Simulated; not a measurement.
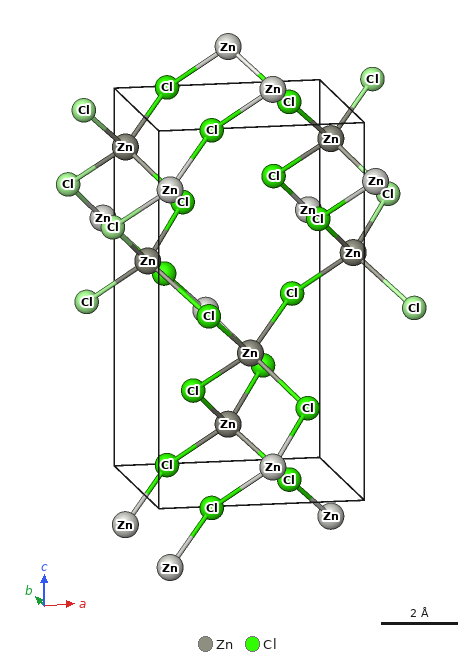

Crystal structure, ball-and-stick style, seen slightly off an axis. Lines trace the edges of the conventional unit cell. Atoms of adjacent cells appear where they bond to atoms in the box, in fainter colours.

ZnCl₂, space group I2_12_12_1 (No. 24), a = 5.527 Å, b = 5.827 Å, c = 10.152 Å, α = 90.00°, β = 90.00°, γ = 90.00°. Provenance: a structure based on an entry of the Crystallography Open Database. The cell was then strained or its atoms displaced on purpose. The program was used for an electronic-structure calculation on it.

This one geometry was computed with an electronic-structure code (DFT, plane waves, PAW) at three levels of theory: HSE06, r2SCAN and PBE. It was relaxed with r2SCAN and then strained.

### Which level gives the highest pressure at this volume, and what does that say about its equilibrium volume?

Highest: PBE (1.2 GPa), which points to the largest equilibrium volume. Lowest, with the smallest volume: r2SCAN (-0.4 GPa). Levels within 0.5 GPa of each other can't be told apart.

### How does the band gap change with the level of theory?

PBE: a gap of 4.15 eV, direct; r2SCAN: a gap of 4.76 eV, direct; HSE06: a gap of 5.68 eV, direct.

### Collect the results in a table.

| level | cutoff (eV) | k-mesh of the run's cell | gap (eV) | pressure (GPa) |
| --- | --- | --- | --- | --- |
| HSE06 | 420 | 4×4×4 | 5.68 | 0.5 |
| r2SCAN | 500 | 6×6×6 | 4.76 | -0.4 |
| PBE | 420 | 6×6×6 | 4.15 | 1.2 |

Gaps are taken on the k-mesh, the band path or extra points of each run.

Wall-clock times with 6 atoms in the input: PBE single point, 5.8 s; r2SCAN single point, 12 s; HSE06 single point, 2 min. They ran on 4 threads of Arm Neoverse V2. Launch command: `dft run input.yaml --threads 4 --pin off --max-ram 4608MiB --backend cpu --events-out ev --progress --plain --runs-dir out`. Each time covers all that its run computed. The hosts were shared, and the program was a development build.
